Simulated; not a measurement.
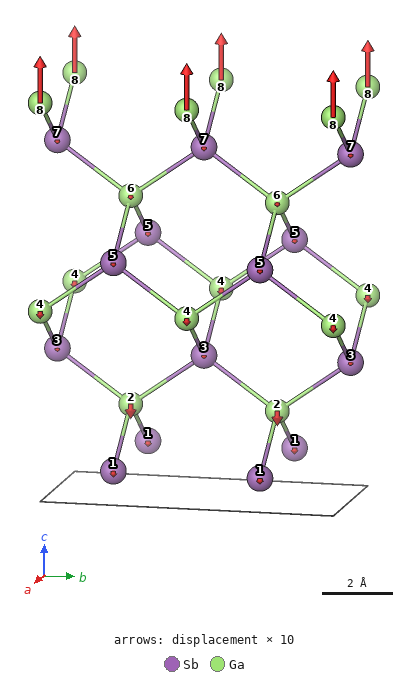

This is a relaxation of a slab of composition GaSb (cut from the F-43m phase). The starting structure is drawn; red arrows show the displacements, 10 times their true length.

A ball-and-stick model of the 1 × 2 repeat of the cell, outlined in the plane, without the vacuum, seen slightly off an axis.

Case: (1 0 0) slab, atoms relaxed. The slab is the (1 0 0) face of GaSb.

The calculation used an electronic-structure code, DFT PBEsol, scalar-relativistic, plane waves, PAW. Settings: plane-wave cutoff 420 eV; k-point mesh 8 × 8 × 1; occupations gaussian; smearing width 0.1 eV; no spin polarisation; dipole correction; atoms relaxed in a fixed cell; force threshold 0.02 eV/Å; at most 60 steps.

Q: Which element moves most?

A: Gallium: up to 0.14 Å, against 0.02 Å for antimony.

Q: What happened in the run?

A: After 3 geometry steps the energy has fallen by 44.4 meV per cell of the calculation. The largest force component goes from 0.54 to 0.011 eV/Å. The atom that moves furthest relative to the structure's centre is Ga8 (0.14 Å along the normal (+c)). Largest moves by element: Ga 0.14 Å, Sb 0.02 Å. The cell stays as it was. Some distances before and after: Sb7–Ga8 2.646 → 2.737 Å, Ga2–Sb3 2.646 → 2.666 Å, Sb1–Ga2 2.646 → 2.631 Å, Sb3–Ga4 2.646 → 2.639 Å. Among the angles between lasting bonds that change: Ga8–Sb7–Ga8 109.5° → 104.3°, Sb7–Ga8–Sb7 109.5° → 104.3°. The run took roughly 7 core-minutes on a shared host.
